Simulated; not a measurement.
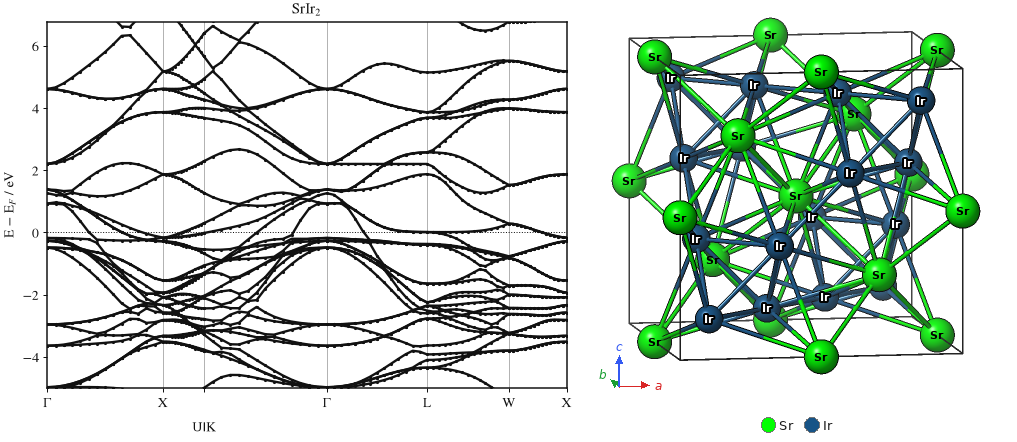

Band structure, beside the structure. Energies are counted from the Fermi level.

Calculation on SrIr₂, space group Fd-3m, 6 atoms in the cell.

Method: DFT PBE, scalar-relativistic, plane waves, PAW, no spin polarisation, 8×8×8 k mesh, 420 eV cutoff, Gaussian smearing of 0.1 eV.

**Does this material conduct, going by its bands?**

A metal: 4 bands cross the Fermi level along this path.

**Which levels at W lie nearest to the Fermi level?**

At W the nearest levels lie 0.77 eV below and 0.28 eV above the Fermi level.

Spin-orbit coupling is left out, which matters for Ir.

Run time: the PBE single point behind this (6 atoms in its input) took 32 s of wall time on 2 threads of Arm Neoverse V2, with a peak memory of 0.6 GiB. The host was shared, so the time is rough. The program was a development build.
